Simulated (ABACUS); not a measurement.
# Run report: AlRu, single-point calculation at one volume of an equation of state (part 2 of 2)

The same run, continued: AlRu (Pm-3m, 2 atoms in the cell); Kohn-Sham DFT of a periodic cell, PBE, PseudoDojo NC SR 0.4.1 PBE standard, no spin polarisation (ABACUS 3.10.1); cutoff 1142.88 eV, 9×9×9 k-mesh, fermi-dirac of 0.05 eV. The structure derives from an entry of the Crystallography Open Database. It belongs to a series of runs on one base structure; here: volume scaled by 0.94.

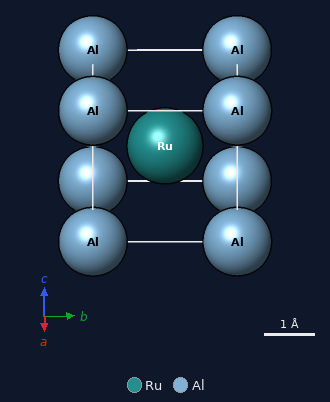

Figure 1. The structure as given in the input (spheres-only view of the cell of the calculation, seen at an oblique angle).

**Log, continued**
```
----------------------------------------------------------
     Energy           Rydberg                 eV
----------------------------------------------------------
 E_KohnSham     -206.8258146992      -2814.0095734019
 E_Harris       -200.6493910884      -2729.9750190320
 E_Fermi        1.1967255621         16.2822865874
----------------------------------------------------------

 PW ALGORITHM --------------- ION=   1  ELEC=   3--------------------------------

 Density error is 0.00314547958271
                          Error Threshold = 0.00101507993499
----------------------------------------------------------
     Energy           Rydberg                 eV
----------------------------------------------------------
 E_KohnSham     -206.8846164970      -2814.8096129039
 E_Harris       -207.4010908766      -2821.8366073376
 E_Fermi        1.2826211311         17.4509557578
----------------------------------------------------------

 PW ALGORITHM --------------- ION=   1  ELEC=   4--------------------------------

 Density error is 3.01997420295e-05
                          Error Threshold = 1.65551556985e-05
----------------------------------------------------------
     Energy           Rydberg                 eV
----------------------------------------------------------
 E_KohnSham     -206.8852790886      -2814.8186279255
 E_Harris       -206.8321731837      -2814.0960850208
 E_Fermi        1.2746091464         17.3419471135
----------------------------------------------------------

 PW ALGORITHM --------------- ION=   1  ELEC=   5--------------------------------

 Density error is 2.40562830544e-06
                          Error Threshold = 1.58946010681e-07
----------------------------------------------------------
     Energy           Rydberg                 eV
----------------------------------------------------------
 E_KohnSham     -206.8852859956      -2814.8187219004
 E_Harris       -206.8734126292      -2814.6571764617
 E_Fermi        1.2751889307         17.3498354838
----------------------------------------------------------

 PW ALGORITHM --------------- ION=   1  ELEC=   6--------------------------------

 Density error is 2.20189483596e-07
                          Error Threshold = 1.26612016076e-08
----------------------------------------------------------
     Energy           Rydberg                 eV
----------------------------------------------------------
 E_KohnSham     -206.8852864005      -2814.8187274081
 E_Harris       -206.8889358393      -2814.8683805714
 E_Fermi        1.2754121552         17.3528726092
----------------------------------------------------------

 PW ALGORITHM --------------- ION=   1  ELEC=   7--------------------------------

 Density error is 2.51050453905e-09
                          Error Threshold = 1.15889201893e-09
----------------------------------------------------------
     Energy           Rydberg                 eV
----------------------------------------------------------
 E_KohnSham     -206.8852864285      -2814.8187277901
 E_KS(sigma->0) -206.8847654041      -2814.8116388888
 E_Harris       -206.8857961971      -2814.8256635475
 E_band         -7.1667875292        -97.5091467526
 E_one_elec     -64.6418804164       -879.4979030978
 E_Hartree      44.0419606268        599.2216156157
 E_xc           -36.6120886021       -498.1330206692
 E_Ewald        -149.6722359879      -2036.3952418362
 E_entropy(-TS) -0.0010420489        -0.0141778027
 E_descf        0.0000000000         0.0000000000
 E_exx          0.0000000000         0.0000000000
 E_Fermi        1.2753625056         17.3521970919
----------------------------------------------------------

 charge density convergence is achieved
 final etot is -2814.8187278 eV
 EFERMI = 17.352197092 eV

 STATE ENERGY(eV) AND OCCUPATIONS    NSPIN == 1
 1/9 kpoint (Cartesian) = 0.0000 0.0000 0.0000 (2205 pws)
       1       -54.4366     0.00274348
       2       -24.3782     0.00274348
       3       -24.3782     0.00274348
       4       -24.3782     0.00274348
       5        7.40253     0.00274348
       6        13.5139     0.00274348
       7        13.5139     0.00274348
       8        17.6180    1.34028e-05
       9        17.6180    1.34028e-05
      10        17.6180    1.34028e-05
      11        23.8417    1.17845e-59
      12        23.8417    1.17845e-59
      13        23.8417    1.17845e-59
      14        28.7866        0.00000

 2/9 kpoint (Cartesian) = 0.037915 0.0000 0.0000 (2200 pws)
       1       -54.4341      0.0164609
       2       -24.4095      0.0164609
       3       -24.3756      0.0164609
       4       -24.3756      0.0164609
       5        7.65105      0.0164609
       6        13.6032      0.0164609
       7        13.6055      0.0164609
       8        17.3110      0.0114409
       9        17.3110      0.0114409
      10        17.6497    4.27504e-05
      11        22.7937    8.96317e-50
      12        24.3296    4.09065e-63
      13        24.3296    4.09065e-63
      14        28.2110        0.00000

 3/9 kpoint (Cartesian) = 0.075830 0.0000 0.0000 (2204 pws)
       1       -54.4279      0.0164609
       2       -24.4882      0.0164609
       3       -24.3689      0.0164609
       4       -24.3689      0.0164609
       5        8.36615      0.0164609
       6        13.7091      0.0164609
       7        13.8428      0.0164609
       8        16.6635      0.0164609
       9        16.6635      0.0164609
      10        17.7313    8.37570e-06
      11        21.1339    2.33706e-35
      12        25.5198    1.87724e-73
      13        25.5198    1.87724e-73
      14        26.9545    6.48358e-86

 4/9 kpoint (Cartesian) = 0.11375 0.0000 0.0000 (2208 pws)
       1       -54.4208      0.0164609
       2       -24.5766      0.0164609
       3       -24.3612      0.0164609
       4       -24.3612      0.0164609
       5        9.46321      0.0164609
       6        13.3499      0.0164609
       7        14.1428      0.0164609
       8        16.0654      0.0164609
       9        16.0654      0.0164609
      10        17.8266    1.24799e-06
      11        20.1427    9.52183e-27
      12        25.7258    3.05063e-75
      13        27.0184    1.80554e-86
      14        27.0184    1.80554e-86

 5/9 kpoint (Cartesian) = 0.15166 0.0000 0.0000 (2204 pws)
       1       -54.4162      0.0164609
       2       -24.6338      0.0164609
       3       -24.3562      0.0164609
       4       -24.3562      0.0164609
       5        10.7922      0.0164609
       6        12.3079      0.0164609
       7        14.3585      0.0164609
       8        15.7258      0.0164609
       9        15.7258      0.0164609
      10        17.8902    3.49751e-07
      11        19.9523    4.28703e-25
      12        28.4902        0.00000
      13        28.4902        0.00000
      14        31.3286        0.00000

 6/9 kpoint (Cartesian) = 0.037915 0.037915 0.0000 (2197 pws)
       1       -54.4317      0.0329218
       2       -24.4081      0.0329218
       3       -24.4053      0.0329218
       4       -24.3729      0.0329218
       5        7.89470      0.0329218
       6        13.6827      0.0329218
       7        13.7155      0.0329218
       8        16.9764      0.0329039
       9        17.2734      0.0272811
      10        17.4263     0.00609339
      11        23.0104    2.35111e-51
      12        23.4459    3.87153e-55
      13        24.8070    5.82923e-67
      14        28.3660        0.00000

[... levels at 3 further k points ...]

------------------------------------------------------------------------------------------
 TOTAL-FORCE (eV/Angstrom)
------------------------------------------------------------------------------------------
                       Ru1         0.0000000000         0.0000000000         0.0000000000
                       Al1         0.0000000000         0.0000000000         0.0000000000
------------------------------------------------------------------------------------------

----------------------------------------------------------------
 TOTAL-STRESS (KBAR)
----------------------------------------------------------------
       176.9413618259         0.0000000000        -0.0000000000
        -0.0000000000       176.9413618259        -0.0000000000
        -0.0000000000        -0.0000000000       176.9413618259
----------------------------------------------------------------
 TOTAL-PRESSURE: 176.941362 KBAR

 --------------------------------------------
 !FINAL_ETOT_IS -2814.8187277901051857 eV
 --------------------------------------------
```

**Standard output**
```
ABACUS v3.10.1

               Atomic-orbital Based Ab-initio Computation at UStc

%%%%%%%%%%%%%%%%%%%%%%%%%%%%%%%%%%%%%%%%%%%%%%%%%%%%%%%%%%%%%%%%%%%%%%%%%%%%%%%%%%%%%%%%%%%%%%%%%%%%%%%%%
 Warning: the number of valence electrons in pseudopotential > 8 for Ru: [Kr] 4d7 5s1
 Pseudopotentials with additional electrons can yield (more) accurate outcomes, but may be less efficient.
 If you're confident that your chosen pseudopotential is appropriate, you can safely ignore this warning.
%%%%%%%%%%%%%%%%%%%%%%%%%%%%%%%%%%%%%%%%%%%%%%%%%%%%%%%%%%%%%%%%%%%%%%%%%%%%%%%%%%%%%%%%%%%%%%%%%%%%%%%%%

 UNIFORM GRID DIM        : 36 * 36 * 36
 UNIFORM GRID DIM(BIG)   : 36 * 36 * 36
 ---------------------------------------------------------
 Self-consistent calculations for electrons
 ---------------------------------------------------------
 SPIN    KPOINTS         PROCESSORS  THREADS
 1       35              4           4
 ---------------------------------------------------------
 Use plane wave basis
 ---------------------------------------------------------
 ELEMENT NATOM       XC
 Ru      1
 Al      1
 ---------------------------------------------------------
 Initial plane wave basis and FFT box
 ---------------------------------------------------------
 -------------------------------------------
 SELF-CONSISTENT :
 -------------------------------------------
 START CHARGE      : atomic
 ITER       ETOT/eV          EDIFF/eV         DRHO
 DA1     -2.81365210e+03   0.00000000e+00   1.9287e-01
 DA2     -2.81400957e+03  -3.57477270e-01   3.0638e-01
 DA3     -2.81480961e+03  -8.00039502e-01   3.1455e-03
 DA4     -2.81481863e+03  -9.01502158e-03   3.0200e-05
 DA5     -2.81481872e+03  -9.39748283e-05   2.4056e-06
 DA6     -2.81481873e+03  -5.50770108e-06   2.2019e-07
 DA7     -2.81481873e+03  -3.82051028e-07   2.5105e-09
----------------------------------------------------------------
 TOTAL-STRESS (KBAR)
----------------------------------------------------------------
       176.9413618259         0.0000000000        -0.0000000000
        -0.0000000000       176.9413618259        -0.0000000000
        -0.0000000000        -0.0000000000       176.9413618259
----------------------------------------------------------------
 TOTAL-PRESSURE: 176.941362 KBAR
```

This output came from the following input.

**Input file**
```
INPUT_PARAMETERS
suffix              AlRu
calculation         scf
basis_type          pw
pseudo_dir          ./
symmetry            1
dft_functional      pbe
ecutwfc             84
pseudo_rcut         10
nspin               1
nbands              14
ks_solver           dav
smearing_method     fd
smearing_sigma      0.00367493
scf_thr             1e-08
scf_nmax            100
mixing_type         broyden
mixing_beta         0.7
cal_force           1
cal_stress          1
kpar                4
```

**File STRU**
```
ATOMIC_SPECIES
Ru 101.0700 Ru.upf
Al 26.9815 Al.upf

LATTICE_CONSTANT
1.8897261246

LATTICE_VECTORS
2.9305298028 0.0000000000 0.0000000000
0.0000000000 2.9305298028 0.0000000000
0.0000000000 0.0000000000 2.9305298028

ATOMIC_POSITIONS
Direct

Ru
0.0
1
0.5000000000 0.5000000000 0.5000000000 1 1 1

Al
0.0
1
0.0000000000 0.0000000000 0.0000000000 1 1 1
```

**File KPT**
```
K_POINTS
0
Gamma
9 9 9 0 0 0
```

Launched with:
```bash
OMP_NUM_THREADS=1 mpirun -np 4 abacus > log
```

**Results in brief**

```tsv
quantity	value
outcome	converged
space group (tolerance 0.01 Å)	Pm-3m (221)
electrons treated	19
free energy	−2814.8187 eV
Fermi energy	17.352 eV
gap on the k-point mesh	none (metallic)
pressure	17.69 GPa
largest force (length of the vector)	under 0.001 eV/Å
hardware	4 threads of Intel Xeon (Granite Rapids), 16 GiB of memory available, shared host
```

The cell is under a pressure of 17.7 GPa at this level, so it is not at its volume of zero pressure.
